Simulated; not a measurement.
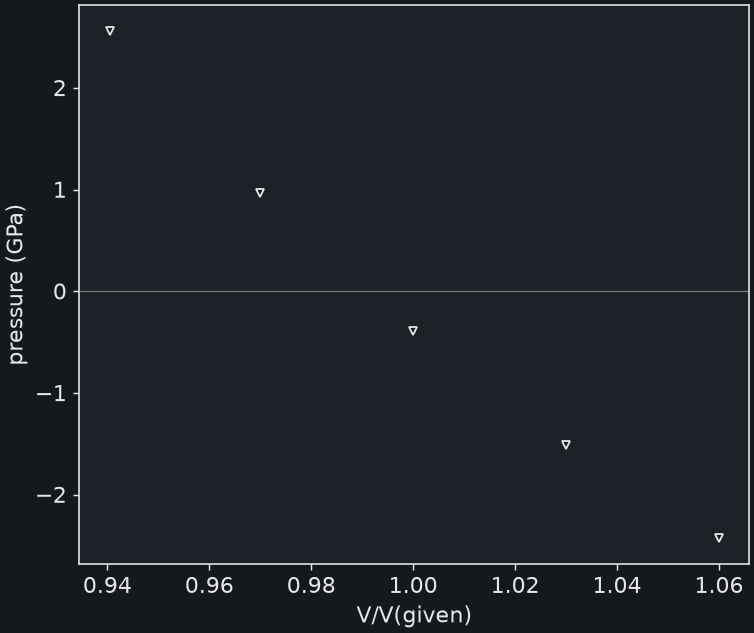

Plotted: pressure against V/V(given) for In, space group I4/mmm (No. 139).

Structure:
```yaml
crystal:
  lattice:
    - [-1.62974, 1.62974, 2.49290]
    - [1.62974, -1.62974, 2.49290]
    - [1.62974, 1.62974, -2.49290]
  atoms:
    - { symbol: In, position: [0.00000, 0.00000, 0.00000] }
```

How it was computed, with an electronic-structure code: periodic Kohn-Sham DFT of a crystal at fixed atoms, scaled to the stated factor times the given cell; pressure positive in compression. Level: r2SCAN.

method frozen-core PAW; relativity scalar; k mesh 14×14×14; occupations Fermi–Dirac; smearing width 0.03 eV; wave cutoff 500 eV; PAW set soft_2.

V(given) is 26.48 Å³/atom.

From this curve and the settings, what does the calculation give for the largest field gradient Vzz at the same points?

The largest field gradient Vzz falls from 2.893 1e21 V/m² at V/V(given) 0.941 to 2.669 1e21 V/m² at 1.060.

```
V/V(given)  largest field gradient Vzz (1e21 V/m²)
     0.941                                   2.893
     0.970                                   2.884
     1.000                                   2.854
     1.030                                   2.779
     1.060                                   2.669
```

Limits of the calculation: PAW files made with PBE; field gradient without spin-orbit coupling on heavy atoms; no gap: field gradients move with the k mesh; the atomic fractions, and in a volume scan the shape, are frozen while scaling, which makes layered, chain and framework solids too stiff.

Time and hardware: 5 timed runs behind this took 10 to 18 s of wall time each (median 13 s), on one thread of Arm Neoverse V1. Launch command: `dft run input.yaml --threads 1 --pin off --max-ram 2048MiB --backend cpu --events-out ev --progress --plain --runs-dir out`. The hosts were shared, so the times are rough. The program was a development build.
